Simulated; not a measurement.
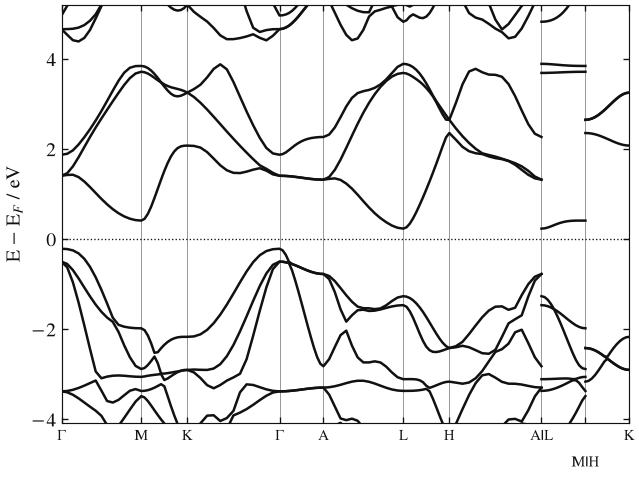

Band structure. Energies are counted from the Fermi level.

Which system does the plot belong to?
A. HfS$_{2}$, space group P-3m1 (No. 164), 3 atoms in the cell; PBEsol+D3(BJ)
B. MoSe$_{2}$, space group R3m (No. 160), 3 atoms in the cell; PBE+D3(BJ)
C. Al, space group P6_3/mmc (No. 194), 2 atoms in the cell; PBEsol

Answer. A. A semiconductor. The gap along this path is 0.45 eV and indirect, from the valence-band top at Γ to the conduction-band bottom at L; the smallest direct gap is 1.50 eV, at L. The top valence level at Γ is a single band, not degenerate (spin aside). The top valence band spans 2.4 eV and the lowest conduction band 2.1 eV. A hexagonal (primitive) lattice: the path Γ–M–K–Γ–A–L–H–A|L–M|H–K runs through the special points of its Brillouin zone.

DFT PBEsol+D3(BJ), scalar-relativistic, plane waves, PAW, no spin polarisation, 12×12×6 k mesh, 420 eV cutoff, Gaussian smearing of 0.02 eV.

Spin-orbit coupling is left out, which matters for Hf.

Wall times: PBEsol single point (2 atoms), 23 s on one thread of Arm Neoverse V1; PBEsol+D3(BJ) single point (3 atoms), 47 s on one thread of Arm Neoverse V2; PBE+D3(BJ) single point (3 atoms), 70 s on one thread of Arm Neoverse V2. Each time covers all that its run computed. The hosts were shared with other jobs. The program was a development build.
